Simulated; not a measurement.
# Trifluoromethane (CHF3): from a rough start to a minimum

The task is to find a stationary geometry of trifluoromethane (CHF3), then compute its harmonic vibrations to see whether it is a minimum and to get the zero-point energy and entropy.

Computed with an electronic-structure code, Gaussian basis. Level: RKS PBE0-D4/def2-TZVP.

Plan: relaxation at PBE0-D4/def2-TZVP; harmonic vibrations at the same level.

1 further run of the same task is left out (set aside as unsound or not needed).

**Measured values to compare with.**

Trifluoromethane (CHF₃), free molecule: measured properties

The values refer to the CHF₃ molecule in the gas, except for one set of distances and angles taken in the dense fluid. The rotational constant perpendicular to the symmetry axis is 10348.74 MHz, from a compilation of rotational spectroscopy [11]. Reference works give the electric dipole moment as 1.651 D [10], 1.65 D [9] and 5.51 × 10⁻³⁰ C m [8], which are the same value within rounding.

For the geometry, an earlier gas-phase electron diffraction experiment, quoted in a later paper, gave C–F = 1.3284 ± 0.0031 Å, H–C = 1.091 ± 0.014 Å and an F–C–F angle of 108.58 ± 0.44° [6]. A compiled value of that angle is 108.6° [7].

The later paper itself combined neutron and hard X-ray diffraction on the fluid around its critical point, at tens of bar and between about 25 and 60 °C. It found C–F = 1.327 Å and H–C = 1.088 Å, with nonbonded distances of 2.153 Å for F···F and 1.995 Å for H···F [6]. Both bond lengths agree with the electron diffraction results within the uncertainties of the latter. The angles in the fluid, F–C–F = 108.4° and H–C–F = 111.0°, were not refined directly but derived from the maxima of the distance distributions [6]. The H–C–F angle is about half a degree wider than exact threefold symmetry would allow with that F–C–F angle, so the two are better not imposed together on a rigid model.

The compiled first ionisation energy is 13.86 eV [1]. X-ray photoelectron spectroscopy of the free molecule gives core-level binding energies of 299.1 ± 0.2 eV for C 1s, from work of 1970, and 694.1 ± 0.2 eV for F 1s [5]. The mean static polarisability, obtained from the dielectric constant, is 3.97 × 10⁻⁴⁰ C² m² J⁻¹ [8]; it includes the vibrational (atomic) contribution and is therefore larger than a purely electronic polarisability.

Two compiled standard enthalpies of formation of the gas, −697.51 kJ/mol [2] and −695.4 kJ/mol [4], differ by 2.1 kJ/mol. The CF₃ deformation ν₃ is listed at 697 cm⁻¹ [12], an old value but close to the modern one of roughly 700 cm⁻¹.

The remaining values are doubtful. An older compiled heat of formation, −164.5 kcal/mol [3], is some 7 to 9 kJ/mol less negative than the two above. The atomisation enthalpy from the same work, 444.6 kcal/mol [3], is tied to that heat of formation and is therefore likely to be about 2 kcal/mol too small. Zero-point energy, roughly 16 kcal/mol in this molecule, also lowers the atomisation enthalpy relative to a static electronic calculation. The C–F stretching mode ν₂ is listed at 1117 cm⁻¹ [12], an old value well below the modern one of roughly 1140 cm⁻¹, and is a poor reference for a computed frequency.

Sources

[1] a printed reference work, on gas-phase proton affinities and ionisation energies
[2] a printed reference work, on standard thermodynamic data of inorganic and organic substances
[3] a printed reference work, on atomization energies and formation heats of organic molecules
[4] a printed reference work, on standard thermodynamic properties of carbon compounds
[5] a printed reference work, on core-level binding energies of small gas molecules
[6] "The structure of fluid trifluoromethane and methylfluoride" (2000, arXiv:cond-mat/0006157)
[7] a printed reference work, on bond angles and electron pair repulsion in molecules
[8] a printed reference work, on molecular polarisabilities and hyperpolarisabilities of small molecules
[9] a printed reference work, on gas-phase electric dipole moments of small molecules
[10] a printed reference work, on electric dipole moments of small molecules
[11] a printed reference work, on rotational energy levels of symmetric rotor molecules
[12] a printed reference work, on photoelectron spectra of fluoromethanes and halogenated ethane

Compared below:

A printed reference work, data compilation reports, for the gas of CHF3: dipole moment 1.651 D.

From CRC Handbook of Chemistry and Physics, for the gas of CHF3 at 298.15 K: entropy 259.7 J/mol/K.

How close the calculation comes is told below.

### 1 The system as given

SMILES `FC(F)F`, 5 atoms, charge 0, spin multiplicity 1.

Atoms are counted from 1 here; the program's logs count them from 0.

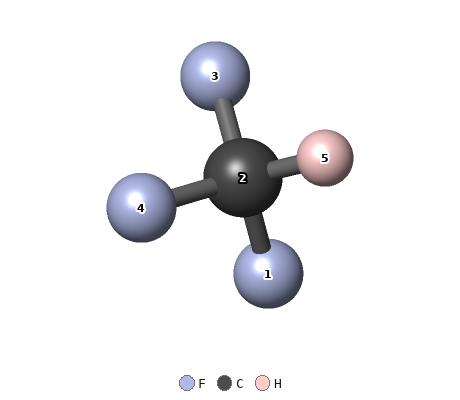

The starting geometry (fluorine light blue, carbon dark grey, hydrogen pink); atoms are numbered from 1 in the order of the file.

Geometry (Å):

```xyz
5

F    -0.6677   -0.3324    1.0751
C     0.0190    0.0546    0.0068
F     1.0424   -0.7749   -0.1574
F    -0.7713   -0.0388   -1.0564
H     0.3776    1.0915    0.1320
```

The start is a GFN2-xTB geometry.

### 2 Relaxation at PBE0-D4/def2-TZVP

in.yaml

```yaml
crystal:
  periodic: [false, false, false]
  atoms:
    - {symbol: F, position_ang: [-0.667670, -0.332390, 1.075060]}
    - {symbol: C, position_ang: [0.018950, 0.054610, 0.006800]}
    - {symbol: F, position_ang: [1.042420, -0.774930, -0.157420]}
    - {symbol: F, position_ang: [-0.771270, -0.038770, -1.056390]}
    - {symbol: H, position_ang: [0.377570, 1.091490, 0.131950]}
basis:
  gaussian: {orbitals: def2-TZVP}
hamiltonian: {xc: pbe0, dispersion: d4}
relax: {f_tol: 0.005, max_steps: 150}
```

Run with:

```
> dft run in.yaml --threads 4 --pin off --events-out ev --progress --plain --max-ram 10444MiB
```

Standard output, cut to the lines that bear on the results:

```text
Functional definition: PBE0
  name "PBE0"
  cite "Adamo & Barone, J. Chem. Phys. 110, 6158 (1999) doi:10.1063/1.478522"
  cite "Perdew, Burke & Ernzerhof, Phys. Rev. Lett. 77, 3865 (1996) doi:10.1103/PhysRevLett.77.3865"
  parent pbe
[...]
692 factors; their error is unknown
[...]
mean field -9199.23524817 eV, -338.0656599048 hartree, gradient 4.9e-5 eV, S^2 0.000000; 0 other end points of the search recorded, 0 dependent functions left out
[...]
reference -9199.23526272 eV, -338.0656604392 hartree; 17, 17 occupied and 113, 113 virtual orbitals, 692 factors
relax step   1: F+E_penalty+E_count = -9199.27354132 eV  Δ(F+E_penalty+E_count) = +0.000e0 eV  max|allowed force component| = 4.135e-1 eV/Å  Δτ_max = 0.0000 Å  (24 SCF iters, accepted)
[...]
relax step   3: F+E_penalty+E_count = -9199.27681036 eV  Δ(F+E_penalty+E_count) = -3.375e-4 eV  max|allowed force component| = 6.545e-2 eV/Å  Δτ_max = 0.0021 Å  (31 SCF iters, accepted)
[...]
relax step   4: F+E_penalty+E_count = -9199.27688470 eV  Δ(F+E_penalty+E_count) = -7.434e-5 eV  max|allowed force component| = 1.987e-3 eV/Å  Δτ_max = 0.0011 Å  (31 SCF iters, accepted)
692 factors; their error is unknown
mean field -9199.23860885 eV, -338.0657834074 hartree, gradient 1.7e-5 eV, S^2 0.000000; 1 other end points of the search recorded, 0 dependent functions left out
[...]
reference -9199.23862334 eV, -338.0657839399 hartree; 17, 17 occupied and 113, 113 virtual orbitals, 692 factors
Total energy: -9199.27689919 eV, -338.0671905512 hartree
Atom 0 at    -0.668654    -0.329700     1.079191 Å, force    -0.000619     0.000274     0.001390 eV/Å
Atom 1 at     0.019501     0.056359     0.006823 Å, force    -0.000932    -0.001987    -0.000595 eV/Å
Atom 2 at     1.047346    -0.773770    -0.157468 Å, force     0.001461    -0.000285    -0.000180 eV/Å
Atom 3 at    -0.772567    -0.035087    -1.059417 Å, force    -0.000534     0.000446    -0.000962 eV/Å
Atom 4 at     0.374374     1.082208     0.130871 Å, force     0.000624     0.001551     0.000347 eV/Å
Dipole moment:     0.105131     0.303874     0.036761 e Å
```

It took 3.8 s on 4 threads of Arm Neoverse V2, shared host.

Step by step:

```csv
step,energy from step 1 (eV),largest force component (eV/Å)
1,0.0000,0.4135
2,-0.0029,0.1753
3,-0.0033,0.0654
4,-0.0033,0.0020
```

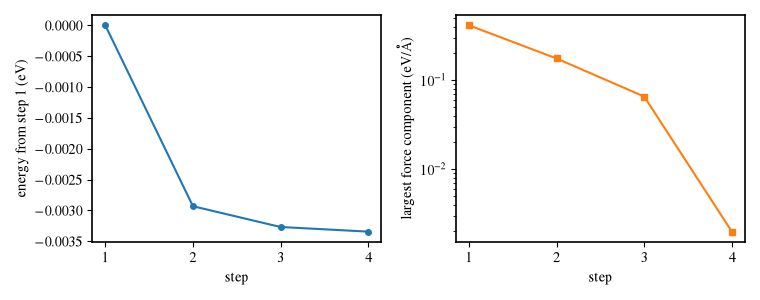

Energy and force, step by step.

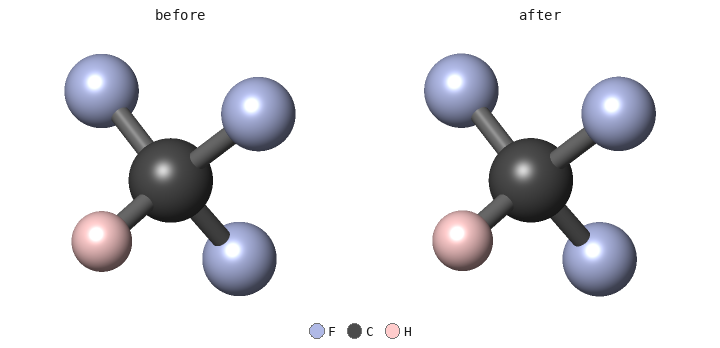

Before and after, at one scale.

Distances of close pairs at the start and the end, largest changes first:

```csv
bond,before (Å),after (Å),change (Å)
C2–H5,1.104,1.093,-0.012
F1–C2,1.328,1.331,+0.004
C2–F3,1.328,1.331,+0.004
C2–F4,1.328,1.331,+0.003
```

Mulliken charges of the relaxed molecule (report file):

```csv
atom,value (e)
F1,-0.16
C2,0.41
F3,-0.16
F4,-0.16
H5,0.08
```

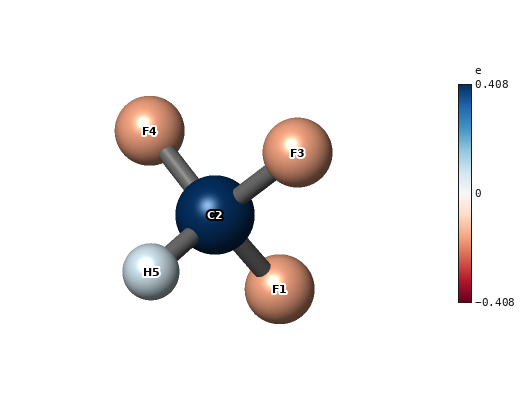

Mulliken charges of the relaxed molecule (report file), as colours on the atoms.

### 3 Vibrations by finite differences

in.yaml

```yaml
crystal:
  periodic: [false, false, false]
  atoms:
    - {symbol: F, position_ang: [-0.668654, -0.329700, 1.079191]}
    - {symbol: C, position_ang: [0.019501, 0.056359, 0.006823]}
    - {symbol: F, position_ang: [1.047346, -0.773770, -0.157468]}
    - {symbol: F, position_ang: [-0.772567, -0.035087, -1.059417]}
    - {symbol: H, position_ang: [0.374374, 1.082208, 0.130871]}
basis:
  gaussian: {orbitals: def2-TZVP}
hamiltonian: {xc: pbe0, dispersion: d4}
phonons: {temperatures: {t_min: 298.15, t_max: 900, t_step: 200}}
```

Same command.

Standard output, cut to the lines that bear on the results:

```text
Functional definition: PBE0
  name "PBE0"
  cite "Adamo & Barone, J. Chem. Phys. 110, 6158 (1999) doi:10.1063/1.478522"
  cite "Perdew, Burke & Ernzerhof, Phys. Rev. Lett. 77, 3865 (1996) doi:10.1103/PhysRevLett.77.3865"
  parent pbe
[...]
692 factors; their error is unknown
[...]
mean field -9199.23860885 eV, -338.0657834073 hartree, gradient 2.0e-5 eV, S^2 0.000000; 0 other end points of the search recorded, 0 dependent functions left out
[...]
reference -9199.23862334 eV, -338.0657839397 hartree; 17, 17 occupied and 113, 113 virtual orbitals, 692 factors
[...]
692 factors; their error is unknown
mean field -9199.23855484 eV, -338.0657814226 hartree, gradient 5.2e-7 eV, S^2 0.000000; 0 other end points of the search recorded, 0 dependent functions left out
[...]
reference -9199.23856933 eV, -338.0657819551 hartree; 17, 17 occupied and 113, 113 virtual orbitals, 692 factors
[...]
692 factors; their error is unknown
mean field -9199.23854738 eV, -338.0657811484 hartree, gradient 5.2e-7 eV, S^2 0.000000; 0 other end points of the search recorded, 0 dependent functions left out
[...]
reference -9199.23856186 eV, -338.0657816806 hartree; 17, 17 occupied and 113, 113 virtual orbitals, 692 factors
Total energy: -9199.27689918 eV, -338.0671905511 hartree
Atom 0 at    -0.668654    -0.329700     1.079191 Å, force    -0.000585     0.000263     0.001347 eV/Å
Atom 1 at     0.019501     0.056359     0.006823 Å, force    -0.000928    -0.002026    -0.000560 eV/Å
Atom 2 at     1.047346    -0.773770    -0.157468 Å, force     0.001462    -0.000267    -0.000128 eV/Å
Atom 3 at    -0.772567    -0.035087    -1.059417 Å, force    -0.000591     0.000472    -0.000989 eV/Å
Atom 4 at     0.374374     1.082208     0.130871 Å, force     0.000641     0.001558     0.000330 eV/Å
Dipole moment:     0.105131     0.303875     0.036762 e Å
Vibrations: 510.37 510.37 707.49 1159.24 1180.38 1180.42 1396.79 1396.83 3130.88 cm⁻¹, zero-point energy 0.692624 eV
```

Run time: 11 s. Hardware: 4 threads of Arm Neoverse V2, shared host.

Motions are named by where the mode's potential energy lies. The modes, unscaled (a negative number is an imaginary wavenumber):

```csv
mode,cm⁻¹,motion
1,510,bend
2,510,bend
3,707,bend with C–F stretch
4,1159,C–F stretch with bend
5,1180,C–F stretch
6,1180,C–F stretch
7,1397,bend
8,1397,bend
9,3131,C–H stretch
```

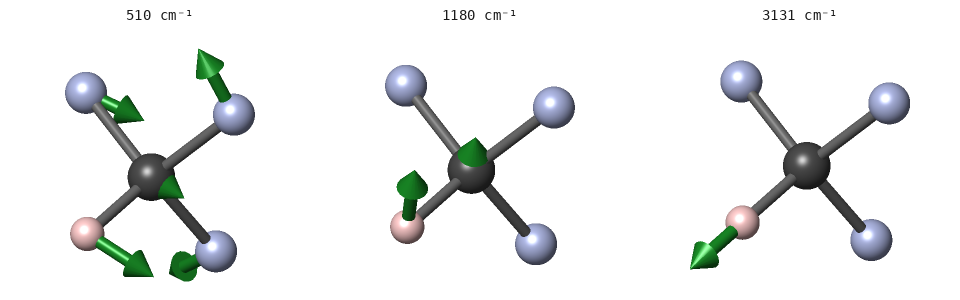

How the atoms move in 3 of the modes.

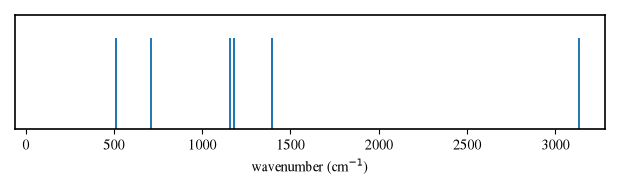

The harmonic wavenumbers as sticks (no intensities were computed).

From these modes and the moments of inertia (298.15 K, 1 bar, symmetry number 3):

```csv
term,value
zero-point energy,16.0 kcal/mol
H(298) − E,18.7 kcal/mol
"entropy, translation",161.8 J/(mol K)
"entropy, rotation",90.3 J/(mol K)
"entropy, vibration",7.3 J/(mol K)
"entropy, total",259.5 J/(mol K)
```

### 4 Summary of results

```
                  quantity            value
               point group              C3v
                     steps                4
shift from the start (rms)          0.006 Å
              total energy    -9199.2769 eV
           dispersion term          -38 meV
             dipole moment           1.55 D
lowest, highest wavenumber   510, 3131 cm⁻¹
         zero-point energy    16.0 kcal/mol
       entropy at 298.15 K  259.5 J/(mol K)
```

The relaxed geometry lies 0.006 Å (rms) from the start; the bond that changed most is C2–H5, from 1.104 to 1.093 Å. No mode is imaginary: a true minimum at this level. The stiffest mode, 3131 cm⁻¹, is a C–H stretch. Harmonic hybrid wavenumbers usually lie a few per cent above measured fundamentals. The largest Mulliken charge, +0.41 e, sits on C2.

A measured value is 1.651 D (a printed reference work, data compilation). The calculated dipole of 1.55 D is off by -0.10 D.

A measured value is 259.7 J/mol/K (298.15 K; CRC Handbook of Chemistry and Physics). The calculated entropy at 298.15 K of 259.45 J/mol/K is off by -0.25 J/mol/K.
